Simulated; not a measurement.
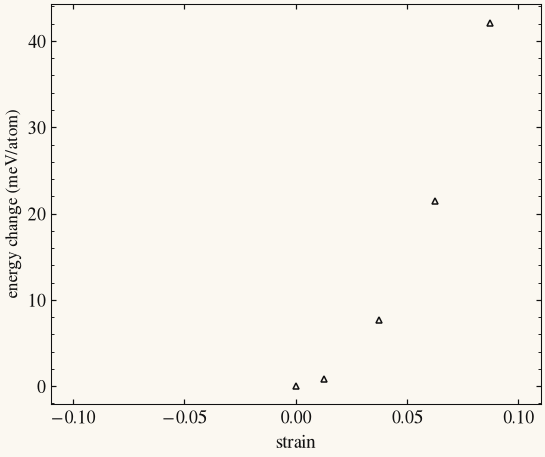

The picture above shows the energy change against strain for AlP, space group F-43m (No. 216).

Structure:
```
CELL_PARAMETERS angstrom
0.00000 2.75340 2.75340
2.75340 0.00000 2.75340
2.75340 2.75340 0.00000
ATOMIC_POSITIONS crystal
Al 0.00000 0.00000 0.00000
P 0.75000 0.75000 0.75000
```

Method: homogeneous strain of a crystal along one Voigt pattern with engineering shear, fractional coordinates fixed, by plane-wave density functional theory with PAW datasets, free energies less that of the undisturbed cell; scalar-relativistic. Level: PBE, no spin polarisation.

```csv
setting,value
wave cutoff,420 eV
k mesh,8×8×8
occupations,Gaussian
smearing width,0.05 eV
k shift,"(0, 0, 0) (mesh steps)"
start,relaxed
strain pattern,"(0, 0, 0, 0, 0, 1) (xx yy zz yz xz xy with engineering shear)"
```

The points at strain −0.075, −0.025, 0.05 and 0.1 follow from computed ones by symmetry.

The points at strain −0.1000, −0.0750, −0.0500, −0.0250, 0.0250, 0.0500, 0.0750 and 0.1000 are left out of the plot. What values does the calculation give there?

```
 strain  energy change (meV/atom)
-0.1000                     55.15
-0.0750                     30.91
-0.0500                     13.70
-0.0250                      3.42
 0.0250                      3.42
 0.0500                     13.70
 0.0750                     30.91
 0.1000                     55.15
```

Timing: 9 of the runs behind this (PBE single point; inputs of 2 atoms) took 1.4 to 4 s of wall time each (median 2.9 s), on one thread of Arm Neoverse V2. Launch command: `dft run input.yaml --threads 1 --pin off --max-ram 2560MiB --backend cpu --events-out ev --progress --plain --runs-dir out`. The hosts were shared, and the program was a development build.
